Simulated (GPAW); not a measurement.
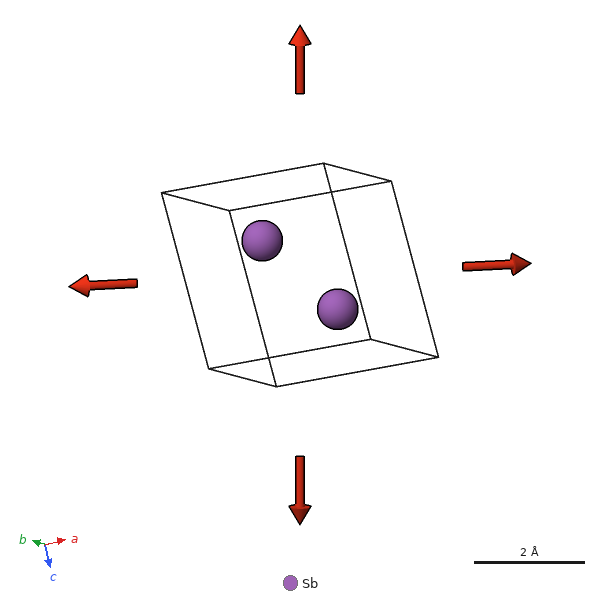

Sb, α-arsenic (A7) type, space group R-3m (No. 166). The run's cell of 2 atoms is drawn unstrained, with atoms on its boundary repeated; the arrows mark the Cartesian directions x and y, along which it is stretched or compressed while the other dimension is held. The atoms keep their fractional positions. The cell is a structure as deposited in the Crystallography Open Database.

Alike in all runs: GPAW 26.7.0; functional PBEsol; potentials PAW data sets generated in the run's folder for this functional; cutoff 600 eV; k mesh 7 × 7 × 7 on the run's cell of 2 atoms; occupations fermi-dirac, width 0.05 eV; no spin polarisation; no spin-orbit coupling. Stress is positive in compression, averaged over the directions named.

| strain (%) | ΔE (meV/atom) | stress along x/y (GPa) | stress across, z (GPa) |
| --- | --- | --- | --- |
| −4 | 48.3 | 6.65 | 3.70 |
| −2 | 11.7 | 3.13 | 1.13 |
| −1 | 2.9 | 1.49 | 0.16 |
| 0 | 0.0 | -0.03 | -0.68 |
| +1 | 2.6 | -1.42 | -1.41 |
| +2 | ? | ? | ? |
| +4 | 39.7 | -4.84 | -3.12 |

> How stiff is the crystal along the strain, and what belongs in the row left out?

The slope at zero strain is -144 GPa per unit strain, so the clamped-ion biaxial stiffness at fixed height (C11 + C12 in these axes where the plane is isotropic) is about 140 GPa. The fit puts the stress at +2 % at -2.67 GPa. The run gave -2.68 GPa along, -2.06 GPa across and ΔE = 10.4 meV/atom.

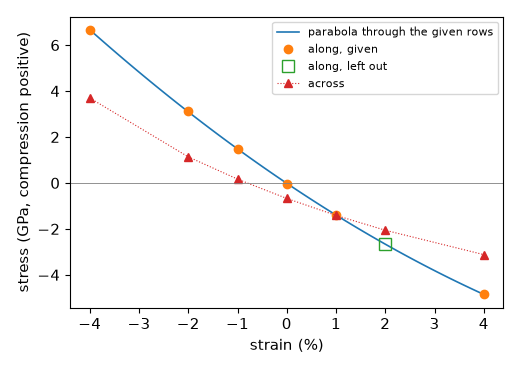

Stress against strain. The gaps aren't listed, since this mesh can miss the band edges.

Caveat: the density grid can change from cell to cell, which puts small steps into energies and stress.

Cost: 7 timed runs behind this (PBEsol single point; inputs of 2 atoms) took 39 to 42 s of wall time each (median 40 s), on one thread of Arm Neoverse V2. The hosts were shared, so the times are rough.
